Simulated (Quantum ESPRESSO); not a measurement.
**Electronic-structure run of SnSeS (part 2 of 2)**

Continued. System: SnSeS (3 atoms in the cell). Method: Kohn-Sham DFT of a periodic cell, LDA, GBRV 1.5 LDA, no spin polarisation (Quantum ESPRESSO 7.5); cutoff 925.19 eV, 8×8×4 k-mesh, fermi-dirac of 0.05 eV. The structure derives from a Materials Project entry.

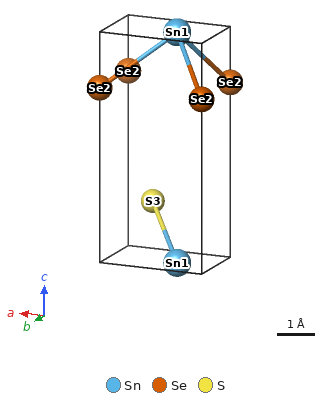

*The structure as given in the input (ball-and-stick view of the cell of the calculation, seen at an oblique angle; atoms are numbered from 1 in the order of the input). An atom can appear more than once, as a periodic image.*

Log, continued:
```
   -15.6402 -15.5532 -15.5474 -15.4941 -15.4927  -6.5416  -6.0361  -1.7028
     0.8878   2.9421   3.0766   4.6905   5.0318   6.3169   9.5386  11.0745
    11.4095  11.5031  14.6460  15.9527

          k = 0.0000-0.6500-0.3326 (  4988 PWs)   bands (ev):

   -15.6402 -15.5533 -15.5474 -15.4941 -15.4927  -6.5148  -6.0570  -1.7423
     0.7588   2.9862   3.4250   4.7080   4.9277   6.2909   9.6941  10.4600
    11.3570  11.6915  15.2367  15.6300

          k = 0.1407 0.2438 0.0000 (  4993 PWs)   bands (ev):

   -15.5976 -15.5658 -15.5294 -15.5254 -15.5126  -7.7996  -6.2429  -0.4335
     2.5789   2.9088   4.3389   4.8220   5.2828   7.8021   9.8948  10.1462
    11.0907  12.6643  13.3315  14.7297

          k = 0.1407 0.2438 0.1663 (  4986 PWs)   bands (ev):

   -15.5976 -15.5658 -15.5294 -15.5254 -15.5126  -7.7564  -6.3271  -0.3074
     2.6638   3.0124   4.1697   4.6698   5.1282   7.7739   9.9462  10.3866
    11.2106  12.4490  13.6975  14.1493

          k = 0.1407 0.2438-0.3326 (  4982 PWs)   bands (ev):

   -15.5977 -15.5658 -15.5295 -15.5253 -15.5126  -7.7085  -6.4148  -0.1792
     2.7624   3.1726   3.9563   4.4826   4.9773   7.7712   9.9028  10.8435
    11.2576  12.2103  13.7189  14.2654

          k = 0.1407 0.4063 0.0000 (  4971 PWs)   bands (ev):

   -15.6158 -15.5620 -15.5364 -15.5159 -15.4992  -7.2377  -6.0050  -0.9559
     1.6921   2.3887   3.4687   4.4695   5.1338   7.4122  10.2557  10.8769
    11.5098  12.0854  13.3403  14.8614

          k = 0.1407 0.4063 0.1663 (  4988 PWs)   bands (ev):

   -15.6158 -15.5620 -15.5364 -15.5158 -15.4992  -7.1990  -6.0647  -0.9750
     1.8089   2.4485   3.6245   4.1833   5.1107   7.2753  10.4780  10.7092
    11.9014  12.3229  13.2117  14.5218

          k = 0.1407 0.4063-0.3326 (  4982 PWs)   bands (ev):

   -15.6159 -15.5620 -15.5364 -15.5158 -15.4992  -7.1564  -6.1305  -0.9277
     1.6324   2.6881   3.5007   4.5308   4.7952   7.3981  10.1926  11.0629
    11.3354  12.1721  13.9681  14.6263

          k = 0.1407 0.5688 0.0000 (  4972 PWs)   bands (ev):

   -15.6297 -15.5614 -15.5414 -15.5018 -15.4937  -6.6220  -5.9551  -1.6032
     1.2233   2.4407   2.8607   4.3954   4.7270   6.9932  10.2212  10.9118
    11.6446  12.2287  14.3465  15.2241

          k = 0.1407 0.5688 0.1663 (  4978 PWs)   bands (ev):

   -15.6298 -15.5614 -15.5414 -15.5018 -15.4937  -6.5958  -5.9784  -1.6430
     1.1546   2.3383   3.1384   4.3331   4.9281   6.8909  10.2799  10.9959
    11.6184  11.8242  14.2986  15.2564

          k = 0.1407 0.5688-0.3326 (  4984 PWs)   bands (ev):

   -15.6298 -15.5614 -15.5414 -15.5018 -15.4937  -6.5658  -6.0084  -1.6426
     0.9772   2.3920   3.1412   4.7293   4.8887   6.9447  10.1166  10.8485
    11.1458  11.9419  14.3572  15.3601

          k = 0.2815 0.4875 0.0000 (  4983 PWs)   bands (ev):

   -15.6151 -15.5738 -15.5307 -15.5152 -15.4937  -6.6686  -5.9021  -1.5373
     1.4924   1.9927   3.0058   3.8193   4.7907   7.2982  11.1404  11.4668
    11.6968  12.6111  13.0106  14.6921

          k = 0.2815 0.4875 0.1663 (  4978 PWs)   bands (ev):

   -15.6152 -15.5738 -15.5307 -15.5152 -15.4937  -6.6400  -5.9338  -1.5324
     1.3611   1.9886   2.8709   4.0993   4.9838   7.5015  10.3472  11.3378
    11.8397  12.7239  13.1029  14.8565

          k = 0.2815 0.4875-0.3326 (  4966 PWs)   bands (ev):

   -15.6152 -15.5738 -15.5307 -15.5152 -15.4937  -6.6086  -5.9684  -1.5276
     1.2867   1.9084   2.7626   4.5995   4.9611   7.6721  10.0749  10.9433
    11.6483  12.8965  13.7149  14.0945

          k = 0.2815 0.6500 0.0000 (  4974 PWs)   bands (ev):

   -15.6117 -15.5819 -15.5280 -15.5091 -15.4976  -6.2805  -5.9712  -1.8465
     1.5268   1.9011   2.4879   4.0483   4.3877   7.1120  11.3955  11.5895
    12.1046  12.6748  13.8769  14.6063

          k = 0.2815 0.6500 0.1663 (  4958 PWs)   bands (ev):

   -15.6117 -15.5819 -15.5280 -15.5091 -15.4975  -6.2677  -5.9770  -1.8363
     1.3779   1.7429   2.4037   4.3701   4.7318   7.3830  10.7085  11.1449
    11.8860  12.7226  14.1220  14.8521

          k = 0.2815 0.6500-0.3326 (  4982 PWs)   bands (ev):

   -15.6118 -15.5819 -15.5280 -15.5091 -15.4975  -6.2541  -5.9834  -1.8260
     1.2485   1.6244   2.2989   4.7855   5.0042   7.6513  10.3655  10.3877
    11.7570  13.1854  13.5881  14.7898

          k = 0.0000-0.1625 0.1663 (  4989 PWs)   bands (ev):

   -15.5858 -15.5714 -15.5324 -15.5237 -15.5187  -8.0648  -6.5210  -0.0848
     3.3719   4.1620   4.2853   4.8776   5.4497   7.7467   9.2133  10.2250
    10.4239  12.9921  13.7493  14.7522

          k = 0.0000-0.3250 0.1663 (  4995 PWs)   bands (ev):

   -15.6073 -15.5595 -15.5356 -15.5155 -15.5125  -7.6102  -6.2492  -0.4229
     1.9569   3.3546   3.5663   4.9298   5.3022   7.5222   9.4659  10.9167
    11.0226  12.1056  13.9826  15.0487

          k = 0.0000-0.4875 0.1663 (  4978 PWs)   bands (ev):

   -15.6304 -15.5540 -15.5441 -15.5004 -15.4996  -6.9708  -6.0245  -1.2253
     1.1256   2.9638   3.1064   4.9411   5.1172   6.7319   9.5250  10.7992
    11.3289  11.6950  14.9283  15.7233

          k =-0.1407-0.4063 0.1663 (  4988 PWs)   bands (ev):

   -15.6158 -15.5620 -15.5364 -15.5159 -15.4992  -7.1992  -6.0670  -0.9076
     1.5298   2.6655   3.3159   4.5826   5.0724   7.5287   9.9231  11.0356
    11.2422  12.0468  13.7990  15.0635

          k =-0.1407-0.5688 0.1663 (  4978 PWs)   bands (ev):

   -15.6298 -15.5614 -15.5414 -15.5018 -15.4937  -6.5947  -5.9824  -1.6033
     1.0336   2.4715   2.9419   4.5627   4.8821   7.0128  10.1106  11.0606
    11.1727  11.8219  14.7090  15.7568

     the Fermi energy is     5.8976 ev

!    total energy              =    -226.25491343 Ry
     estimated scf accuracy    <          1.5E-10 Ry
     smearing contrib. (-TS)   =      -0.00000147 Ry
     internal energy E=F+TS    =    -226.25491197 Ry

     The total energy is F=E-TS. E is the sum of the following terms:
     one-electron contribution =    -105.10897862 Ry
     hartree contribution      =      66.59829272 Ry
     xc contribution           =     -80.12630713 Ry
     ewald contribution        =    -107.61791894 Ry

     convergence has been achieved in  11 iterations

     Forces acting on atoms (cartesian axes, Ry/au):

     atom    1 type  1   force =     0.00000000    0.00000000   -0.00098060
     atom    2 type  2   force =     0.00000000    0.00000000    0.00263734
     atom    3 type  3   force =     0.00000000    0.00000000   -0.00165674

     Total force =     0.003265     Total SCF correction =     0.000038

     Computing stress (Cartesian axis) and pressure

          total   stress  (Ry/bohr**3)                   (kbar)     P=      -23.47
  -0.00017651  -0.00000000   0.00000000          -25.96       -0.00        0.00
  -0.00000000  -0.00017651   0.00000000           -0.00      -25.96        0.00
   0.00000000  -0.00000000  -0.00012572            0.00       -0.00      -18.49

=------------------------------------------------------------------------------=
   JOB DONE.
=------------------------------------------------------------------------------=
```

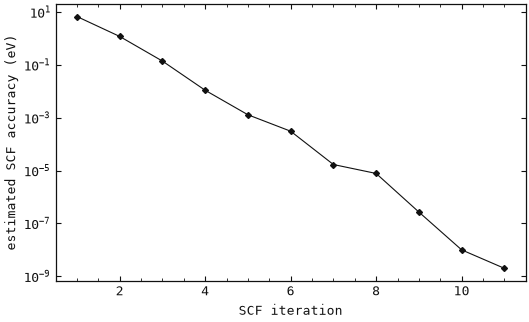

*Convergence of the self-consistent field: estimated SCF accuracy against the iteration.*

The field takes 11 iterations in all.

This output came from the following input.

Input:
```
&CONTROL
  calculation = 'scf'
  prefix = 'pwscf'
  outdir = './tmp'
  pseudo_dir = './pseudo'
  tprnfor = .true.
  tstress = .true.
  disk_io = 'low'
/
&SYSTEM
  ibrav = 0
  celldm(1) = 8
  nat = 3
  ntyp = 3
  ecutwfc = 68
  ecutrho = 544
  nbnd = 20
  occupations = 'smearing'
  smearing = 'fd'
  degauss = 0.00367493
/
&ELECTRONS
  conv_thr = 6d-10
  electron_maxstep = 120
  mixing_beta = 0.5
/
ATOMIC_SPECIES
Sn   118.7100 sn_lda_v1.4.uspp.F.UPF
Se    78.9710 se_lda_v1.uspp.F.UPF
S     32.0600 s_lda_v1.4.uspp.F.UPF
CELL_PARAMETERS alat
  0.8882191618720   0.0000000000000   0.0000000000000
 -0.4441095809360   0.7692203583000   0.0000000000000
  0.0000000000000   0.0000000000000   1.5032830398961
ATOMIC_POSITIONS crystal
Sn     0.3333333333    0.6666666667    0.0076460600
Se     0.0000000000    0.0000000000    0.7577104000
S      0.6666666667    0.3333333333    0.2346445400
K_POINTS automatic
8 8 4 0 0 0
```

File bands.in:
```
&CONTROL
  calculation = 'bands'
  prefix = 'pwscf'
  outdir = './tmp'
  pseudo_dir = './pseudo'
  disk_io = 'low'
  verbosity = 'high'
/
&SYSTEM
  ibrav = 0
  celldm(1) = 8
  nat = 3
  ntyp = 3
  ecutwfc = 68
  ecutrho = 544
  nbnd = 20
  occupations = 'smearing'
  smearing = 'fd'
  degauss = 0.00367493
/
&ELECTRONS
  conv_thr = 1d-08
  electron_maxstep = 120
  mixing_beta = 0.5
  diago_full_acc = .true.
  startingwfc = 'random'
/
ATOMIC_SPECIES
Sn   118.7100 sn_lda_v1.4.uspp.F.UPF
Se    78.9710 se_lda_v1.uspp.F.UPF
S     32.0600 s_lda_v1.4.uspp.F.UPF
CELL_PARAMETERS alat
  0.8882191618720   0.0000000000000   0.0000000000000
 -0.4441095809360   0.7692203583000   0.0000000000000
  0.0000000000000   0.0000000000000   1.5032830398961
ATOMIC_POSITIONS crystal
Sn     0.3333333333    0.6666666667    0.0076460600
Se     0.0000000000    0.0000000000    0.7577104000
S      0.6666666667    0.3333333333    0.2346445400
K_POINTS crystal
60
 0.0000000000  0.0000000000  0.0000000000 1
 0.0625000000  0.0000000000  0.0000000000 1
 0.1250000000  0.0000000000  0.0000000000 1
 0.1875000000  0.0000000000  0.0000000000 1
 0.2500000000  0.0000000000  0.0000000000 1
 0.3125000000  0.0000000000  0.0000000000 1
 0.3750000000  0.0000000000  0.0000000000 1
 0.4375000000  0.0000000000  0.0000000000 1
 0.5000000000  0.0000000000  0.0000000000 1
 0.4583333333  0.0833333333  0.0000000000 1
 0.4166666667  0.1666666667  0.0000000000 1
 0.3750000000  0.2500000000  0.0000000000 1
 0.3333333333  0.3333333333  0.0000000000 1
 0.2962962963  0.2962962963  0.0000000000 1
 0.2592592593  0.2592592593  0.0000000000 1
 0.2222222222  0.2222222222  0.0000000000 1
 0.1851851852  0.1851851852  0.0000000000 1
 0.1481481481  0.1481481481  0.0000000000 1
 0.1111111111  0.1111111111  0.0000000000 1
 0.0740740741  0.0740740741  0.0000000000 1
 0.0370370370  0.0370370370  0.0000000000 1
 0.0000000000  0.0000000000  0.0000000000 1
 0.0000000000  0.0000000000  0.1250000000 1
 0.0000000000  0.0000000000  0.2500000000 1
 0.0000000000  0.0000000000  0.3750000000 1
 0.0000000000  0.0000000000  0.5000000000 1
 0.0625000000  0.0000000000  0.5000000000 1
 0.1250000000  0.0000000000  0.5000000000 1
 0.1875000000  0.0000000000  0.5000000000 1
 0.2500000000  0.0000000000  0.5000000000 1
 0.3125000000  0.0000000000  0.5000000000 1
 0.3750000000  0.0000000000  0.5000000000 1
 0.4375000000  0.0000000000  0.5000000000 1
 0.5000000000  0.0000000000  0.5000000000 1
 0.4666666667  0.0666666667  0.5000000000 1
 0.4333333333  0.1333333333  0.5000000000 1
 0.4000000000  0.2000000000  0.5000000000 1
 0.3666666667  0.2666666667  0.5000000000 1
 0.3333333333  0.3333333333  0.5000000000 1
 0.3030303030  0.3030303030  0.5000000000 1
 0.2727272727  0.2727272727  0.5000000000 1
 0.2424242424  0.2424242424  0.5000000000 1
 0.2121212121  0.2121212121  0.5000000000 1
 0.1818181818  0.1818181818  0.5000000000 1
 0.1515151515  0.1515151515  0.5000000000 1
 0.1212121212  0.1212121212  0.5000000000 1
 0.0909090909  0.0909090909  0.5000000000 1
 0.0606060606  0.0606060606  0.5000000000 1
 0.0303030303  0.0303030303  0.5000000000 1
 0.0000000000  0.0000000000  0.5000000000 1
 0.5000000000  0.0000000000  0.5000000000 1
 0.5000000000  0.0000000000  0.3750000000 1
 0.5000000000  0.0000000000  0.2500000000 1
 0.5000000000  0.0000000000  0.1250000000 1
 0.5000000000  0.0000000000  0.0000000000 1
 0.3333333333  0.3333333333  0.0000000000 1
 0.3333333333  0.3333333333  0.1250000000 1
 0.3333333333  0.3333333333  0.2500000000 1
 0.3333333333  0.3333333333  0.3750000000 1
 0.3333333333  0.3333333333  0.5000000000 1
```

Launch command:
```bash
OMP_NUM_THREADS=1 mpirun -n 2 pw.x -nk 2 -in pw.in > pw.out
OMP_NUM_THREADS=1 mpirun -n 2 pw.x -nk 2 -in bands.in > bands.out
```

Results in brief:

```json
{"quantity": "outcome", "value": "converged"}
{"quantity": "space group (tolerance 0.01 Å)", "value": "P3m1 (156)"}
{"quantity": "electrons treated", "value": "26"}
{"quantity": "free energy", "value": "−3078.3549 eV"}
{"quantity": "Fermi energy", "value": "5.898 eV"}
{"quantity": "gap on the k-point mesh", "value": "0.84 eV"}
{"quantity": "gap on the band path", "value": "0.82 eV"}
{"quantity": "pressure", "value": "−2.35 GPa"}
{"quantity": "largest force (length of the vector)", "value": "0.068 eV/Å"}
{"quantity": "hardware", "value": "2 threads of Intel Xeon (Granite Rapids), 128 GiB of memory available, shared host"}
{"quantity": "wall time", "value": "2.4 min (CPU time 4.7 min)"}
{"quantity": "peak memory", "value": "0.6 GiB"}
```

Notes:

Further notes kept with the run: eigenvalues not converged.
